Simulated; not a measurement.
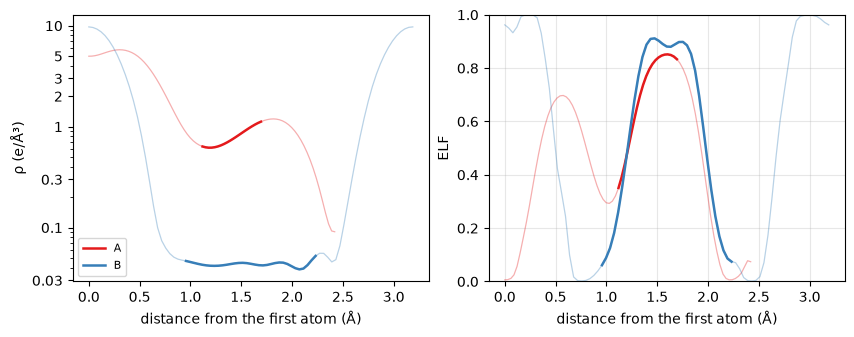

Figure 1: LiW4S8 (cell charge +1, with a compensating background) (cell with a defect). Valence pseudo-density and ELF along straight lines between neighbouring atoms. Thin, pale parts lie inside the atomic spheres.

A point of a scan over the structure, not its minimum; PAW files of the earlier set (soft_1).

Computed with DFT PBE, scalar-relativistic, plane waves, PAW.

In a PAW calculation such maps are meaningful between the atoms, not at the nuclei.

**Which curve belongs to which contact (Li–Li and W–S)? The first atom named is at distance zero.**

Curve A: W–S (2.42 Å): ρ is about 0.62 e/Å³ halfway; the ELF peaks at about 0.85 in the valence shell of S, 0.8 Å from its nucleus, and is about 0.50 at the midpoint. Curve B: Li–Li (3.19 Å): the density is about 0.04 e/Å³ at the midpoint; the ELF peaks at about 0.90 between the atoms.

The PBE single point behind this (13 atoms in its input) needed 63 s on 4 threads of AMD EPYC 7R13 (Zen 3), with a peak memory of 1 GiB. The host was shared with other jobs. The program was a development build.
